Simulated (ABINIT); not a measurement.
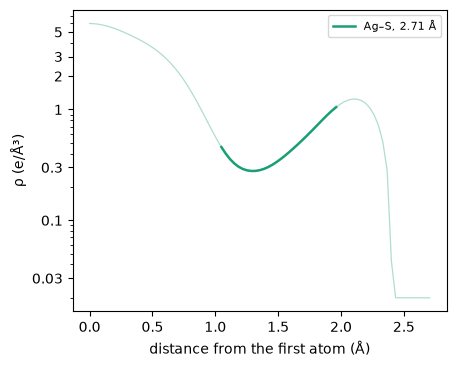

Figure. Ag$_{2}$S. Valence charge density (pseudo) along straight lines between neighbouring atoms. Thin, pale parts lie inside the atomic spheres.

Space group Fm-3m; a structure from a database of computed crystals, not necessarily the ambient phase.

Method: ABINIT, ABINIT Kohn-Sham DFT of a periodic cell, r2SCAN, JTH PAW PBE v2.0.

In a PAW calculation such maps are meaningful between the atoms, not at the nuclei.

```
Ag S
1.0
     6.24798    0.00000    0.00000
     0.00000    6.24798    0.00000
     0.00000    0.00000    6.24798
Ag S
8 4
Direct
  0.25000 0.25000 0.25000
  0.75000 0.75000 0.25000
  0.75000 0.25000 0.75000
  0.25000 0.75000 0.75000
  0.75000 0.25000 0.25000
  0.25000 0.75000 0.25000
  0.25000 0.25000 0.75000
  0.75000 0.75000 0.75000
  0.00000 0.00000 0.00000
  0.50000 0.50000 0.00000
  0.50000 0.00000 0.50000
  0.00000 0.50000 0.50000
```

### What can be read from the curves?

Ag–S (2.71 Å): the density is about 0.28 e/Å³ at the midpoint.

Time and hardware: the r2SCAN single point behind this (3 atoms in its input) took 44 s (wall time) on one thread of Arm Neoverse V2. The command was `abinit run.abi > log 2>&1`. The host was shared, so the time is rough.
